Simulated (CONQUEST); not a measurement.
GaN: single-point calculation at one volume of an equation of state

The run: single-point calculation at one volume of an equation of state of GaN (8 atoms in the cell). Method and program: Kohn-Sham DFT of a periodic cell, PBE, PseudoDojo NC PBE, no spin polarisation (CONQUEST 1.3).

The structure derives from an entry of the Crystallography Open Database. It belongs to a series of runs on one base structure; here: volume scaled by 1.0.

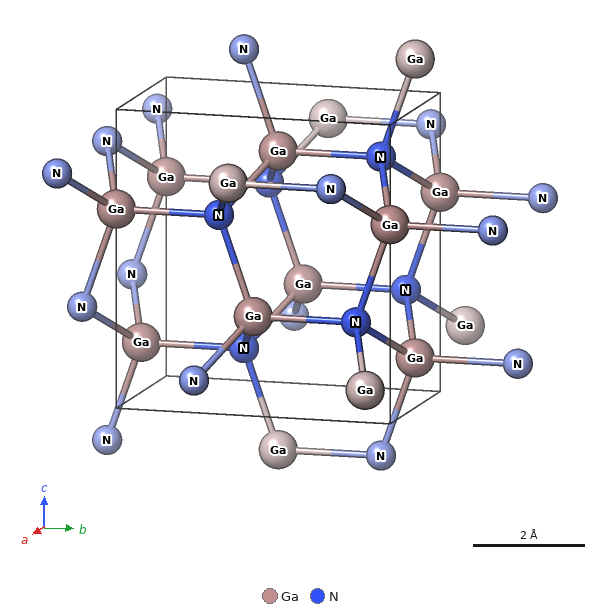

Figure 1. The input geometry (ball-and-stick view of the cell of the calculation, seen slightly off an axis; neighbours outside the cell are drawn fainter). Near neighbours in the crystal (not all of them lie inside the picture): Ga has 4 N at 1.94 to 1.95 Å; N has 4 Ga at 1.94 to 1.95 Å.

Input:
```
IO.Title GaN
IO.Coordinates coords.dat
IO.FractionalAtomicCoords T
IO.Iprint 2
IO.Iprint_init 1
General.NumberOfSpecies 2
General.PseudopotentialType hamann
AtomMove.TypeOfRun static
AtomMove.FullStress T
Grid.PointsAlongX 36
Grid.PointsAlongY 60
Grid.PointsAlongZ 60
DM.SolutionMethod diagon
Diag.MPMesh T
Diag.GammaCentred T
Diag.MPMeshX 8
Diag.MPMeshY 5
Diag.MPMeshZ 5
Diag.kT 0.00183747
minE.SCTolerance 1e-6
SC.MaxIters 100
IO.AtomChargeOutput T
%block ChemicalSpeciesLabel
1 69.720 Ga
2 14.010 N
%endblock
```

Machine: 1 thread of Intel Xeon (Granite Rapids), 64 GiB of memory available, shared host.

Command:
```bash
Conquest
```

Log:
```
Simulation cell dimensions:     6.0093 a0 x     9.7623 a0 x    10.4085 a0

      Atomic coordinates (a0)
         Atom         X         Y         Z  Species
            1    0.0000    4.8812    3.4695        1
            2    3.0047    4.8812    8.6737        1
            3    0.0000    0.0000    6.9390        1
            4    3.0047    0.0000    1.7347        1
            5    0.0000    8.5420    3.4695        2
            6    3.0047    8.5420    8.6737        2
            7    0.0000    3.6609    6.9390        2
            8    3.0047    3.6609    1.7347        2

         Monkhorst-Pack mesh:   8 x   5 x   5 gamma-centred
        This calculation includes non-local pseudopotentials,
         with a maximum core radius of      8.05697590

    Job title: GaN
    Job to be run: static calculation

    Ground state search:
      Support functions represented with PAO basis
      1:1 PAO to SF mapping
      Non-spin-polarised electrons
      Solving for the K matrix using diagonalisation
      Using Fermi-Dirac smearing

    Integration grid size:     36 x   60 x   60

    Integration grid spacing:  0.167 a0 x 0.163 a0 x 0.173 a0

    Number of species:  2
    --------------------------------------------------------
    |   #  mass (au)  Charge (e)  SF Rad (a0)  NSF  Label  |
    --------------------------------------------------------
    |   1     69.720      13.000        8.327    9  Ga     |
    |   2     14.010       5.000        5.725    4  N      |
    --------------------------------------------------------
          SCF tolerance:                 0.00000100
          SCF iterations:               100

    The functional used will be GGA PBE96

           radial cut-off to be used is taken to be max PAO cut-off radius for this species:    8.056976

           greatest ang. mom. for making density from PAOs:  2

           radial cut-off to be used is taken to be max PAO cut-off radius for this species:    5.483972

           greatest ang. mom. for making density from PAOs:  1
    Minimum blocs/proc is     2025. Maximum blocs/proc is     2025
    set_atom_dens: In set_atomic_density, electrons :      72.000000000000
 matrix_size & matrix_size_padH =           52          52

    Screened ion int: energy:    -274.747357334578 Ha

    new_SC_potl: Starting.  Tolerance:  0.10000E-05

    PulayMixSC: Starting Pulay mixing, A_up =  0.500 A_dn =  0.500
    PulayMixSC: Spin non-polarised calculation.
          Harris-Foulkes Energy            :      -347.583440104834949 Ha
          (TS=0 as O(N) or entropic contribution is negligible)
          DFT Total Energy                 :      -346.826595294842377 Ha
          Total number of electrons        :        71.999999999999446
    PulayMixSC: Pulay iteration     1 residual:              0.56407E-02
          Harris-Foulkes Energy            :      -347.311310255140427 Ha
          (TS=0 as O(N) or entropic contribution is negligible)
          DFT Total Energy                 :      -347.242824675846919 Ha
          Total number of electrons        :        71.999996302160753
    PulayMixSC: Pulay iteration     2 residual:              0.20874E-02
          Harris-Foulkes Energy            :      -347.285590167621649 Ha
          (TS=0 as O(N) or entropic contribution is negligible)
          DFT Total Energy                 :      -347.285451354432212 Ha
          Total number of electrons        :        71.999989367586721
    PulayMixSC: Pulay iteration     3 residual:              0.42119E-03
          Harris-Foulkes Energy            :      -347.285489182691549 Ha
          (TS=0 as O(N) or entropic contribution is negligible)
          DFT Total Energy                 :      -347.285429825688880 Ha
          Total number of electrons        :        71.999981070078391
    PulayMixSC: Pulay iteration     4 residual:              0.49354E-04
          Harris-Foulkes Energy            :      -347.285465865836841 Ha
          (TS=0 as O(N) or entropic contribution is negligible)
          DFT Total Energy                 :      -347.285465654054804 Ha
          Total number of electrons        :        71.999981351518215
    PulayMixSC: Pulay iteration     5 residual:              0.35112E-05
          Harris-Foulkes Energy            :      -347.285465755187943 Ha
          (TS=0 as O(N) or entropic contribution is negligible)
          DFT Total Energy                 :      -347.285465754708525 Ha
          Total number of electrons        :        71.999981263052575
    PulayMixSC: Pulay iteration     6 residual:              0.18771E-06
    PulayMixSC: Reached SCF tolerance of  0.18771E-06 after      6 iterations
      | Number of electrons      =        71.999981
      |* band energy as 2Tr[K.H] =       -44.107358777965828 Ha
      |  screened ion-ion energy =      -274.747357334578055 Ha
      |  Ha correction           =        -0.091708040852670 Ha
      |  XC correction           =       -28.339017487753090 Ha
      |* Harris-Foulkes energy   =      -347.285465755187943 Ha
      |* DFT total energy        =      -347.285465754708525 Ha
      |  estimated accuracy      =        -0.000000000479417 Ha

    force: Forces on atoms (Ha/a0)
    force:  Atom   X              Y              Z
    force:     1   0.0000000000  -0.0022500616  -0.0000324357
    force:     2  -0.0000000000  -0.0022500616  -0.0000324357
    force:     3   0.0000000000  -0.0022500616   0.0000324357
    force:     4   0.0000000000  -0.0022500616   0.0000324357
    force:     5  -0.0000000000   0.0024558454   0.0000096578
    force:     6  -0.0000000000   0.0024558454   0.0000096578
    force:     7  -0.0000000000   0.0024558454  -0.0000096578
    force:     8  -0.0000000000   0.0024558454  -0.0000096578

    force: Maximum force :        0.00245585(Ha/a0) on atom         6 in y direction
    force: Force Residual:        0.00235532 Ha/a0
    force: Total stress:        -16.57665989     0.00000000     0.00000000 GPa
                            -0.00000000   -20.60354793     0.00000000
                             0.00000000     0.00000000   -17.28290487
    force: Average pressure:     18.15437090 GPa

    force: Finished force
    get_E_and_F: Change in energy during last step of electronic optimisation:  0.11065E-06

    BIBLIOGRAPHY: Please consider citing the following references in the conquest.bib file

    CONQUEST:         Bowler2002pt, Miyazaki2004, Nakata2020
    Basis:            Bowler2019
    DM:               Bowler:2006xr
    Pseudopotentials: Hamann2013, Bowler2019
    XC functional:    Perdew1996
```

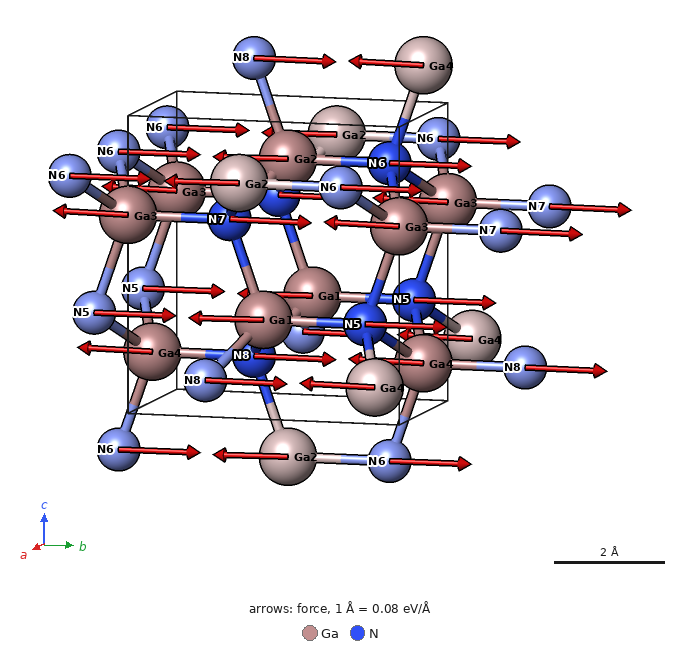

Figure 2. Forces on the atoms as red arrows (ball-and-stick view of the cell of the calculation, seen slightly off an axis; neighbours outside the cell are drawn fainter; atoms are numbered from 1 in the order of the input). The largest act on all 4 N atoms (0.13 eV/Å); all 4 Ga atoms (0.12 eV/Å). The geometry is not a stationary point of this energy.

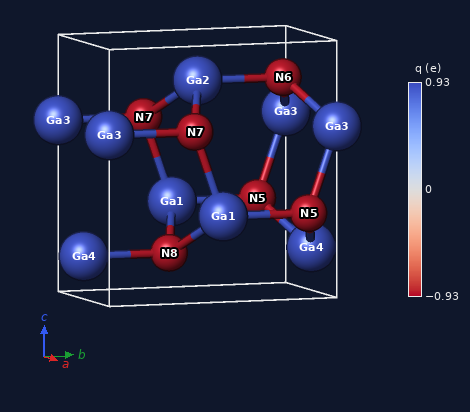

Figure 3. Mulliken charges, as the colour of each atom (ball-and-stick view of the cell of the calculation, seen slightly off an axis; atoms are numbered from 1 in the order of the input). By element: Ga +0.89 and N −0.89 e.

Results in brief:

```tsv
quantity	value
outcome	converged
space group (tolerance 0.01 Å)	P6₃mc (186)
electrons treated	72
free energy	−9450.1189 eV
Fermi energy	−5.396 eV
gap on the k-point mesh	2.06 eV
pressure	18.15 GPa
largest force (length of the vector)	0.126 eV/Å
wall time	62 s
peak memory	0.81 GiB
```

Remarks:

Points of doubt noted for this run: small atomic basis. The cell is under a pressure of 18.2 GPa at this level, so it is not at its equilibrium volume.
